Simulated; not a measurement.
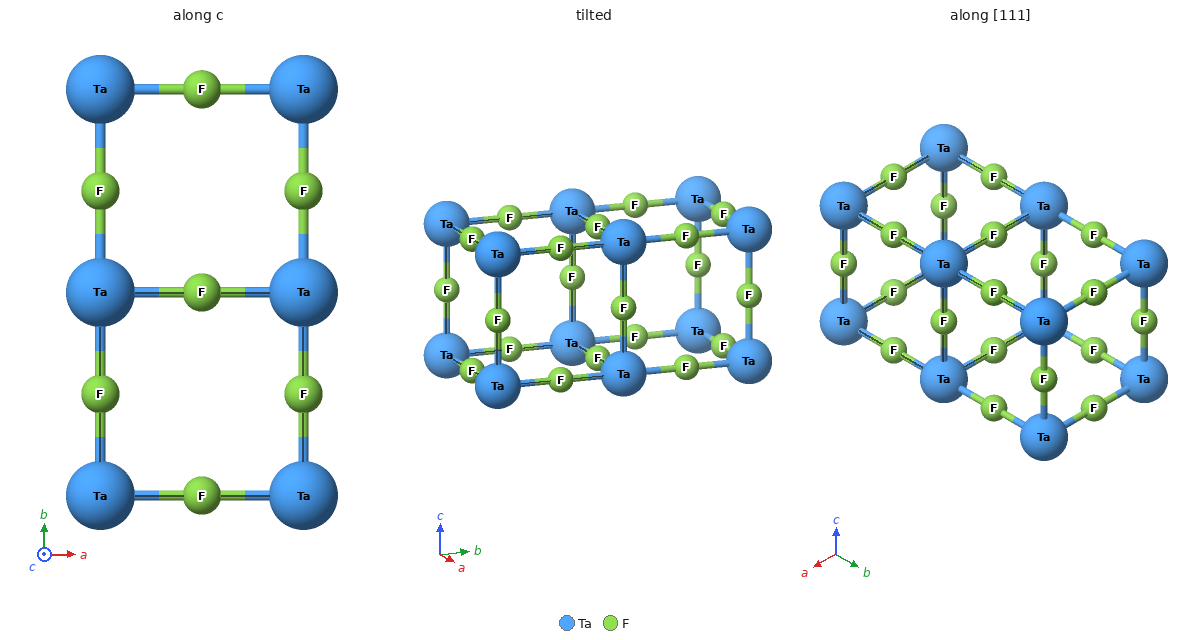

The figure gives a ball-and-stick picture of the atoms, viewed along the c axis, slightly off an axis and along [111]. Solid lines give the conventional unit cell, repeated here 1×2×1 times.

What structure is drawn here?

The formula is TaF3. It takes space group Pm-3m (No. 221) on a primitive cubic lattice. In terms of structure types, this is ReO₃ type. In the cell are 1 Ta, 3 F, which makes 1 formula unit. The Ta atoms are each bonded to six F in an octahedral arrangement. F is coordinated by two Ta in a linear arrangement. The bonds build a three-dimensional framework.

The model was built from a structure as deposited in the Crystallography Open Database. Earlier steps of the study may have refined or changed the cell and positions. It went into a calculation with the program.

At this level of theory the cell isn't at rest (compressed, at 25 GPa), so its distances can differ from those at equilibrium, the more so the softer the solid.

Timing: the PBE single point behind this (4 atoms in its input) needed 8.5 s of wall time on one thread of Intel Xeon Platinum 8488C (Sapphire Rapids), with a peak memory of 0.36 GiB. The host was shared with other jobs. The program was a development build.
